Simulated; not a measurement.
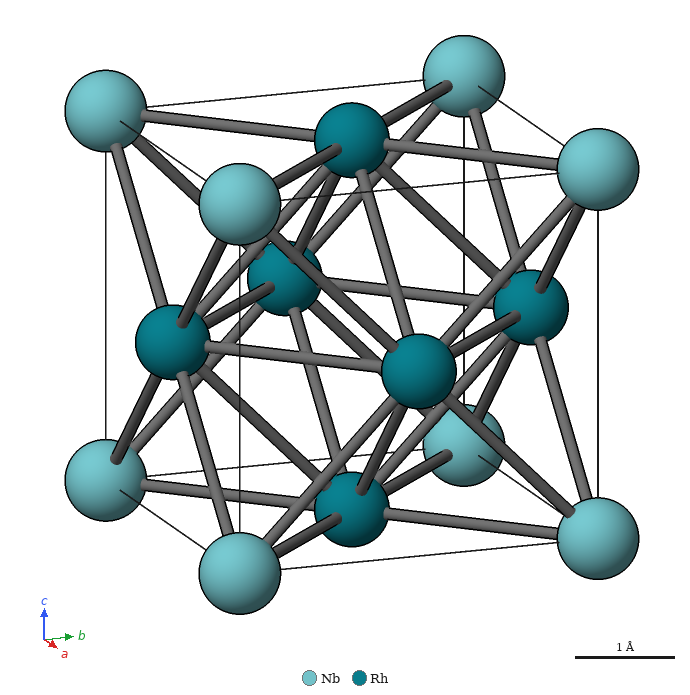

Drawn in the ball-and-stick manner and seen slightly off an axis. Lines trace the edges of the conventional unit cell. Cell: a = 3.89 Å, b = 3.89 Å, c = 3.89 Å, α = 90.00°, β = 90.00°, γ = 90.00°.

Its origin is a structure as deposited in the Crystallography Open Database. Earlier steps of the study may have refined or changed the cell and positions. The program was used for an electronic-structure calculation on it.

> Describe the crystal.

The formula is NbRh3. The atoms follow space group Pm-3m (No. 221); the Bravais lattice is primitive cubic. The arrangement is known as Cu₃Au (L1₂) type. The cell comprises 1 formula unit: 1 Nb, 3 Rh. Nb is linked to twelve Rh in a cuboctahedral arrangement at about 2.8 Å. Around each Rh lie eight Rh and four Nb in a cuboctahedral arrangement (about 2.8 Å to Rh, 2.8 Å to Nb). The bonds build a three-dimensional framework.

Level of theory and settings: DFT PBE, scalar-relativistic, plane waves, PAW, E_cut = 420 eV, k-mesh 12×12×12, Gaussian smearing of 0.1 eV, no spin polarisation.

> What is the band gap, if any?

A metal: bands cross the Fermi level.

> How charged are the atoms, by the Bader scheme?

Nb +1.40 e; Rh -0.47 e.

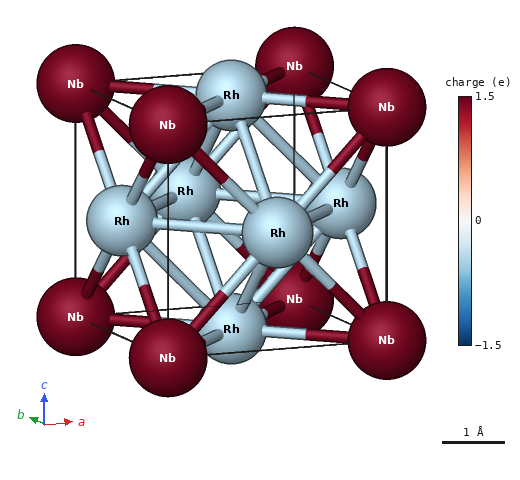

The atoms coloured by those charges. The run's cell of 4 atoms is drawn.

> Do the forces and the stress vanish for this geometry?

Yes. All forces vanish to within 0.01 eV/Å. The pressure is 0.0 GPa, close to zero.

Timing: the PBE single point behind this (4 atoms in its input) needed 27 s of wall time on one thread of Intel Xeon 6975P-C (Granite Rapids). The command was `dft run input.yaml --threads 1 --pin off --max-ram 2560MiB --backend cpu --events-out ev --progress --plain --runs-dir out`. The host was shared with other jobs. The program was a development build.
